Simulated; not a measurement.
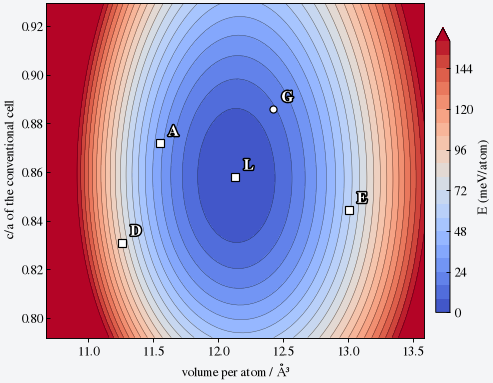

BW2 (I4/mcm, No. 140; 6 atoms in the cell). The energy is mapped over volume and the cell's shape. The first coordinate is: volume per atom; the second: c/a of the conventional cell. Nothing is relaxed (fractional coordinates fixed). The grid has 11 × 11 points. Points are written as (first, second). All energies are given in meV/atom relative to the lowest grid point. Method: DFT PBEsol, scalar-relativistic, plane waves, PAW. Settings: cutoff 520 eV, k-mesh 12×12×12, gaussian smearing 0.15 eV, no spin polarisation.

In the figure: filled contours, one colour for all values above the top of the scale, lettered points. Between grid points the surface is interpolated.

Question: Is G the lowest point of the computed grid?

Answer: No. G lies 15 meV/atom above the lowest grid point, which is at (12.134 Å³, 0.858).

Question: What kind of point is each of A, D, E, G, L: minimum, saddle, maximum or slope?

Answer: A: on a slope; D: on a slope; E: on a slope; G: on a slope; L: minimum. (In these two coordinates alone; a stationary point may lie a little off the grid point.)

The run behind this (6 atoms in its input) needed 13 min on 4 threads of Arm Neoverse V2. Launch command: `dft run input.yaml --threads 4 --pin off --max-ram 8192MiB --backend cpu --events-out ev --progress --plain --runs-dir out`. The host was shared, and the program was a development build.
